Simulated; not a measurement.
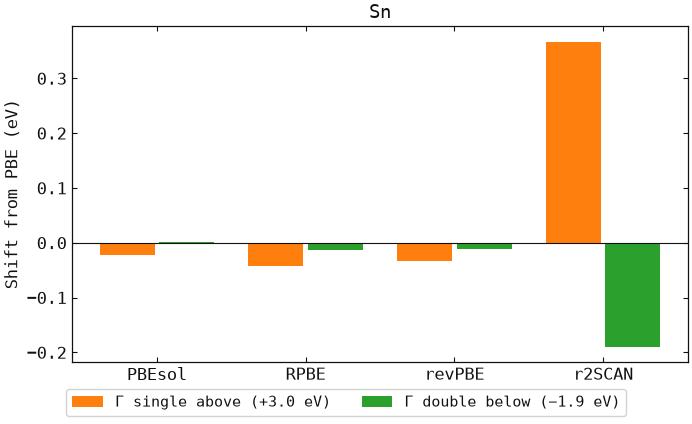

Levels near the Fermi level of Sn, space group I4_1/amd, 2 atoms in the primitive cell (a = 5.880 Å, c = 3.199 Å (tetragonal axes)), a metal, by five methods on one cell, as shifts from PBE. Each level is counted from the Fermi level of its run and named by k point, degeneracy (spin aside) and side; the legend gives its PBE energy.

**Which method departs most from PBE, and how?**

r2SCAN: it moves Γ single above by +0.37 eV and Γ double below by −0.19 eV. At these levels the other methods stay within 0.04 eV of PBE.

| method | Γ single above (eV) | Γ double below (eV) |
| --- | --- | --- |
| PBE | 2.99 | −1.94 |
| PBEsol | 2.97 | −1.94 |
| RPBE | 2.95 | −1.95 |
| revPBE | 2.96 | −1.95 |
| r2SCAN | 3.36 | −2.13 |

Settings. PBE: all-electron LAPW, 9×9×9 k mesh, Gaussian smearing of 0.013 eV. PBEsol: all-electron LAPW, 9×9×9 k mesh, Fermi-Dirac smearing of 0.05 eV. RPBE: all-electron LAPW, 9×9×9 k mesh, Fermi-Dirac smearing of 0.05 eV. revPBE: all-electron LAPW, 9×9×9 k mesh, Fermi-Dirac smearing of 0.05 eV. r2SCAN: all-electron LAPW, 9×9×9 k mesh, Fermi-Dirac smearing of 0.05 eV. No run carries moments or holds spin-orbit coupling.

Spin-orbit coupling is left out, which matters for Sn. The meshes or smearings differ, which moves the Fermi levels.

Wall-clock times with 2 atoms in the input: PBE single point, 11 s; RPBE band structure, 25 s; PBEsol band structure, 26 s; r2SCAN band structure, 26 s; revPBE band structure, 37 s. They ran on one thread of various Arm Neoverse and Intel Xeon processors. The times give a sense of scale, and aren't a controlled comparison. The hosts were shared, and the program was a development build.
